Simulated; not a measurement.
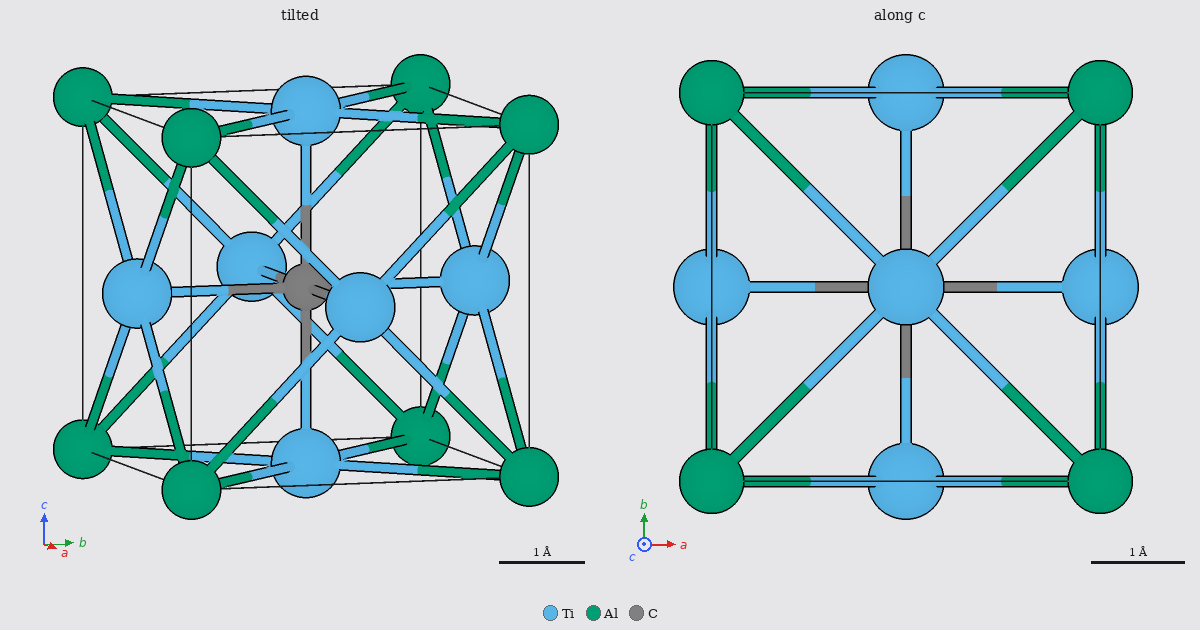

The image is a ball-and-stick drawing of a crystal, viewed slightly off an axis and along the c axis. One conventional unit cell is framed, with atoms on its boundary repeated. Cell: a = 4.18 Å, b = 4.18 Å, c = 4.18 Å, α = 90.00°, β = 90.00°, γ = 90.00°.

The model was built from a structure listed in the Materials Project. Earlier steps of the study may have refined or changed the cell and positions. It was run through an electronic-structure code as a DFT input.

Summary of the structure:

The solid is Ti3AlC. Space group: Pm-3m (No. 221). Lattice: primitive cubic. Among the common structure types it is cubic antiperovskite. With Z = 1, the cell contains 3 Ti, 1 Al, 1 C. About every Ti there are four Al and two C in a distorted octahedral arrangement (about 3.0 Å to Al, 2.1 Å to C). The neighbours of Al are twelve Ti in a cuboctahedral arrangement at about 3.0 Å. C is linked to six Ti in an octahedral arrangement at about 2.1 Å. Some metal-metal contacts may not be counted. The bonds build a three-dimensional framework.

Theory: DFT LDA, scalar-relativistic, plane waves, PAW. Numerical settings: wavefunction cutoff 420 eV, an 8×8×8 k-point grid, Gaussian smearing of 0.1 eV, no spin polarisation.

Predict the gap.

No gap: in this calculation bands cross the Fermi level.

How are the electrons shared out in a Bader analysis?

Ti +1.04 e; Al -0.96 e; C -2.15 e.

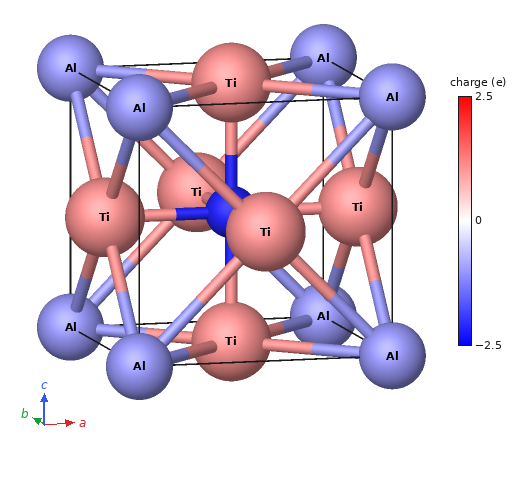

The atoms coloured by those charges. The run's cell of 5 atoms is drawn.

Is this the optimised geometry for these settings?

No. All forces vanish to within 0.01 eV/Å. The pressure is -8.2 GPa, so the cell would contract.

The LDA single point behind this (5 atoms in its input) took 33 s on one thread of Intel Xeon 6975P-C (Granite Rapids), with a peak memory of 0.43 GiB. The command was `dft run input.yaml --threads 1 --pin off --max-ram 2560MiB --backend cpu --events-out ev --progress --plain --runs-dir out`. The host was shared, and the program was a development build.
